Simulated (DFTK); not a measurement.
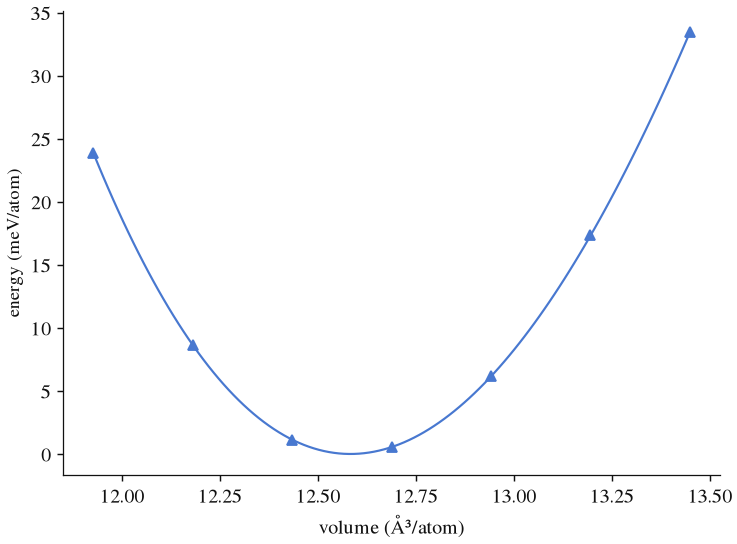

The plot gives the computed energy against volume.

Calculation (DFTK 0.8.2): plane-wave DFT, no spin polarisation; energies at scaled volumes of the given cell, shape and fractions fixed, counted from the fit's minimum, third-order Birch-Murnaghan fit. Level: PBEsol.

Question: For which of these solids was it computed?
A. ZrC, P6_3/mmc (No. 194)
B. NaH, Fm-3m (No. 225)
C. KTaO₃, Pm-3m (No. 221)
D. SiC, F-43m (No. 216)

Answer: C, KTaO₃: energy from 0.55 meV/atom to 33.47 meV/atom, V0 12.58 Å³/atom, B0 203 GPa. The others give: SiC, energy from 0.00 meV/atom to 28.04 meV/atom, V0 10.34 Å³/atom, B0 220 GPa; NaH, energy from 0.07 meV/atom to 12.05 meV/atom, V0 13.77 Å³/atom, B0 24 GPa; ZrC, energy from 0.35 meV/atom to 74.97 meV/atom, V0 12.72 Å³/atom, B0 233 GPa.

For ZrC, limits of the calculation: the atomic fractions, and in a volume scan the shape, are frozen while scaling, which makes layered, chain and framework solids too stiff.

Time and hardware: 4 timed runs behind this (PBEsol equation of state; inputs of 2 to 5 atoms) needed 8.7 to 69 min of wall time each, on one thread of various Intel Xeon processors. Launch command: `julia --threads=1 run.jl`. The hosts were shared, so the times are rough.
